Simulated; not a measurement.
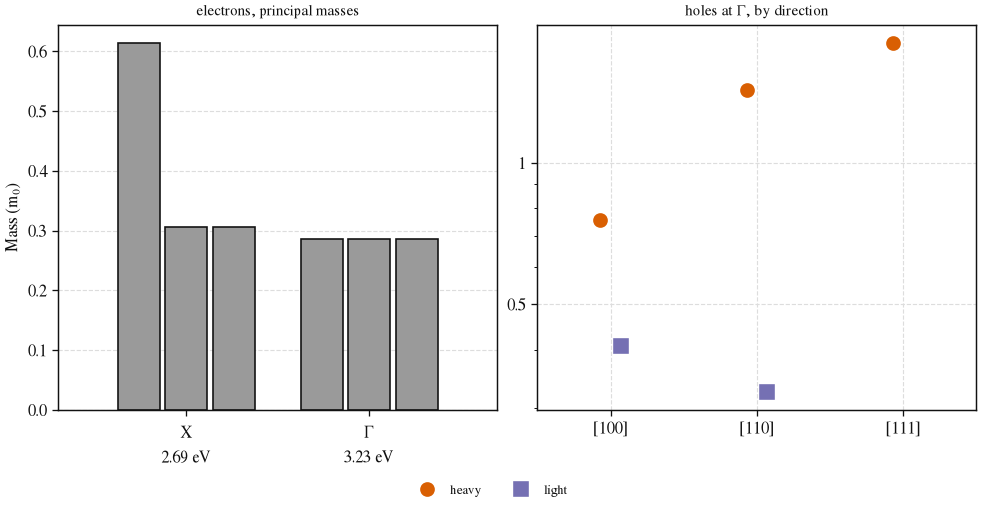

Effective masses at the band extrema of antifluorite-type Li$_{2}$Se, space group Fm-3m (No. 225), 3 atoms in the primitive cell, in a cell relaxed beforehand (cubic a = 5.945 Å), in units of the free-electron mass, from finite differences of the levels. Left, the three principal masses of each conduction valley, with its energy above the valence top; right, the masses of the bands that meet at the valence top. The light hole along [111] is left out. Each mass comes from the mean inverse mass of a pair of spin states, which spin-orbit coupling splits away from the extremum where the crystal has no centre of inversion.

Method: PBEsol, all-electron LAPW, spin-orbit coupling, no magnetisation, 6×6×6 k mesh, fixed occupations.

Hole masses: heavy 0.755 and light 0.407 along [100], heavy 1.8 along [111].

**Estimate the light-hole mass along [111] from the Luttinger form.**

Along [100] the inverse masses are γ1 ∓ 2γ2, so γ1 = 1.89 and γ2 = 0.28. Along [111] they are γ1 ∓ 2γ3 and add up to 2γ1, which gives a light mass of 0.31. The run gives 0.31, and γ3 = 0.67.

**What are the masses of the lowest valley?**

It lies at X, 2.69 eV above the valence top, with one mass of 0.613 and two of 0.305. Its 3 equivalent valleys give a density-of-states mass N^(2/3) (m1 m2 m3)^(1/3) = 0.801, and averaged over them a conductivity mass 3/(1/m1 + 1/m2 + 1/m3) = 0.367.

Not shown: a further valence band at Γ, 0.394 eV under the top.

| valley | energy (eV) | valleys | m1 | m2 | m3 |
| --- | --- | --- | --- | --- | --- |
| X | 2.69 | 3 | 0.613 | 0.305 | 0.305 |
| Γ | 3.23 | 1 | 0.287 | 0.287 | 0.287 |

LDA, GGA and most meta-GGA functionals understate gaps. An understated gap makes light masses too light.

The run behind this (3 atoms in its input) took 16 s of wall time on 2 threads of Intel Xeon Platinum 8259CL (Skylake/Cascade Lake), with a peak memory of 0.41 GiB. Launch command: `dft run input.yaml --threads 2 --pin off --max-ram 6144MiB --backend cpu --events-out ev --progress --plain --runs-dir out`. The host was shared, and the program was a development build.
